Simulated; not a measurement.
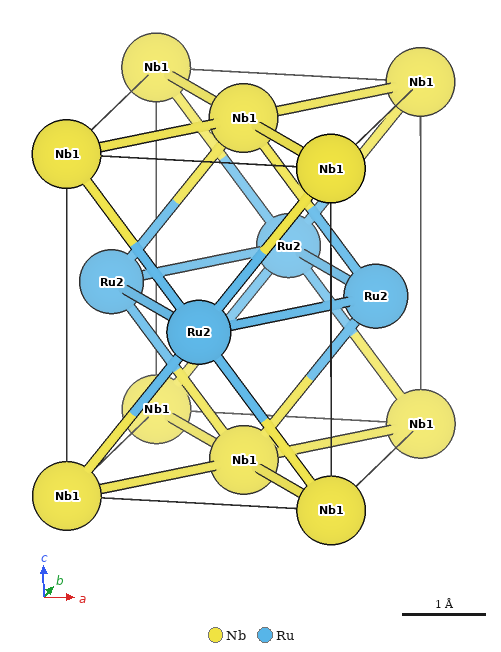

This is a symmetric starting cell of NbRu. Style: ball-and-stick. Shown: the conventional cell (2 times the calculation's cell), slightly off an axis. Lengths and directions refer to the drawn axes.

Computed with an electronic-structure code, DFT PBE, scalar-relativistic, plane waves, PAW. (plane-wave cutoff 420 eV; k-point mesh 16 × 16 × 10; occupations gaussian; smearing width 0.1 eV; no spin polarisation)

The variant: The cell is strained by +7.0 % along a, +3.9 % roughly along [0 −1 3], −4.2 % along [0 3 1] (volume +6.5 %), the atoms keeping their fractional coordinates. No relaxation follows. The starting cell wasn't computed here and needn't be at equilibrium, so the pressure needn't be due to the change alone.

The input:
```yaml
crystal:
  lattice:
    - [2.2409461537, -1.7516091512, -0.0419207985]
    - [2.2409461537, 1.7516091512, -0.0419207985]
    - [-0.0902068329, 0.0, 4.3835696517]
  atoms:
    - { symbol: Nb, position: [0.0, 0.0, 0.0] }
    - { symbol: Ru, position: [0.5, 0.5, 0.5] }
basis:
  ecutwfc: 420
kpoints:
  mp_grid: { grid: [16, 16, 10] }
hamiltonian:
  xc: pbe
scf:
  occupations: { method: gaussian, width: 0.1 }
output:
  forces: true
  stress: true
  eigenvalues: true
```

What is the effect?

Answer. The pressure is −14.6 GPa (not all of it need come from the change, since the unchanged cell can be under pressure at this level too). The principal stresses (compression positive) are −6.9 GPa roughly along b, −16.3 GPa along a, −20.8 GPa roughly along c. All forces vanish by symmetry. Near-neighbour distances before and after: Nb–Ru 2.677 → 2.806 Å, Nb–Ru 3.143 → 3.073 Å. The space group stays C2/m (No. 12).

Drawn alike, the variant:

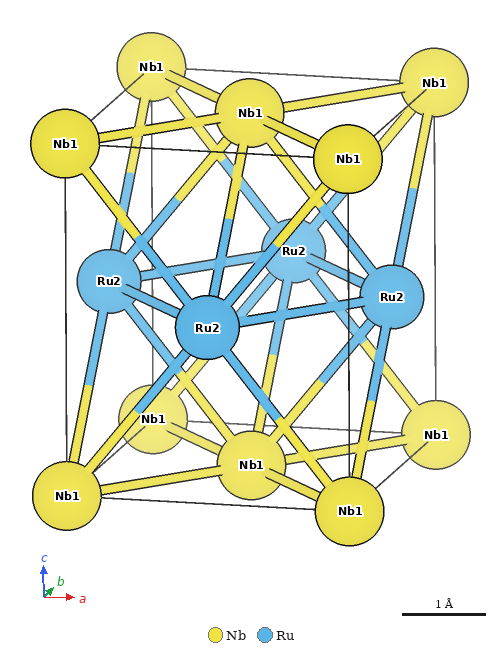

Timing: the PBE single point behind this (2 atoms in its input) took 18 s of wall time on one thread (processor not recorded). The program was a development build.
